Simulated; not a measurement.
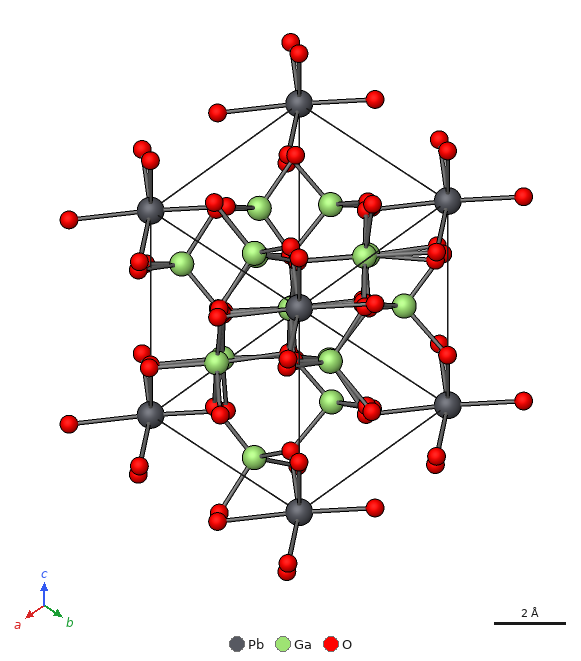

Drawn in the ball-and-stick manner and seen along [111]. The simulation cell is drawn as a box. Some atoms of the next cells are drawn as well.

Lattice: a = 7.541 Å, b = 7.654 Å, c = 8.421 Å, α = 72.48°, β = 75.38°, γ = 67.31°.

The bonds drawn are Ga–O up to 2.31 Å, O–Pb up to 2.76 Å (cut-off distances).

The composition is Ga$_{15}$PbO$_{24}$.

### Give the coordination environment of Pb.

Each Pb has six O in a distorted octahedral arrangement at about 2.2 to 2.3 Å.

### What is the topology of the bonding, in broad terms?

The bonds build a three-dimensional framework.

Origin of the cell: a structure listed in the Materials Project, repeated into a supercell with a point defect put in. The atoms were relaxed in a fixed cell with DFT PBEsol, scalar-relativistic, plane waves, PAW.

The PBEsol relaxation behind this (40 atoms in its input) took 2 min (wall time) on 8 threads of Arm Neoverse V2, with a peak memory of 3.5 GiB. The host was shared, so the time is rough. The program was a development build.
